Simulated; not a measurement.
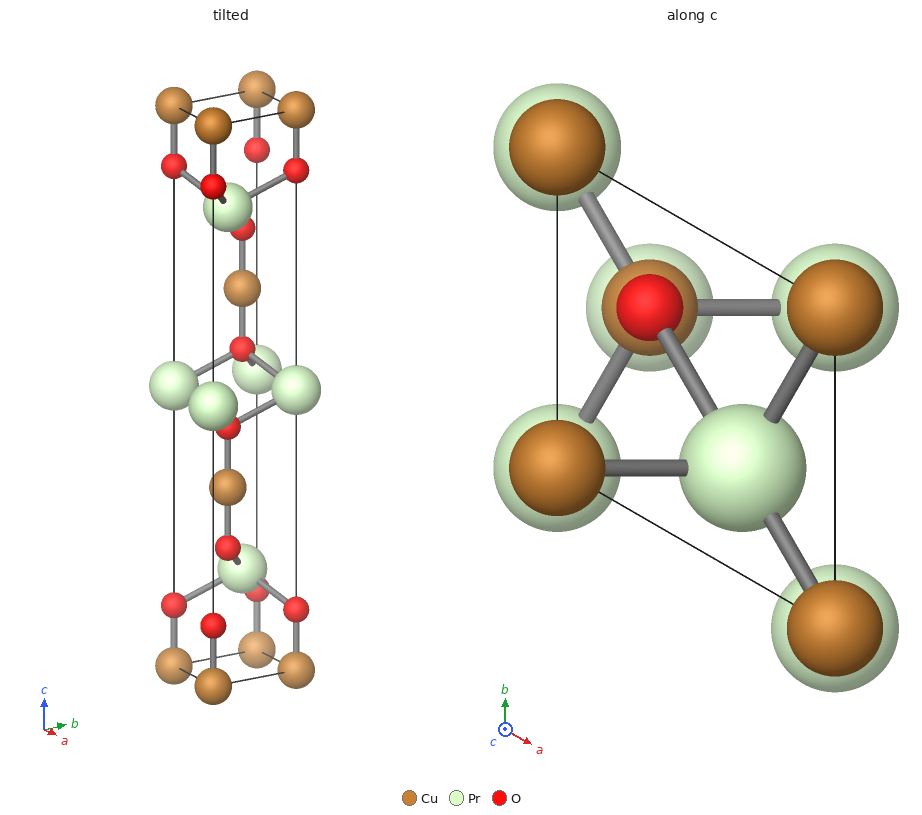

Ball-and-stick representation of a periodic structure, projected slightly off an axis and along the c axis. One conventional unit cell is outlined, and atoms on its boundary appear in each equivalent place.

Count the atoms and give the formula.

Answer. PrCuO₂. The cell holds 3 Pr, 3 Cu, 6 O, counting shared atoms by their share.

State the space group and its number.

Answer. R-3m (No. 166), with Cu on 3a, Pr on 3b and O on 6c.

What is O bonded to?

Answer. Three Pr and one Cu in a distorted tetrahedral arrangement.

The structure was taken from a structure as deposited in the Crystallography Open Database. Earlier steps of the study may have refined or changed the cell and positions. It was set up as input for a calculation with the program.

Timing: the run behind this (4 atoms in its input) lasted 11 s of wall time on 2 threads (processor not recorded). The program was a development build.
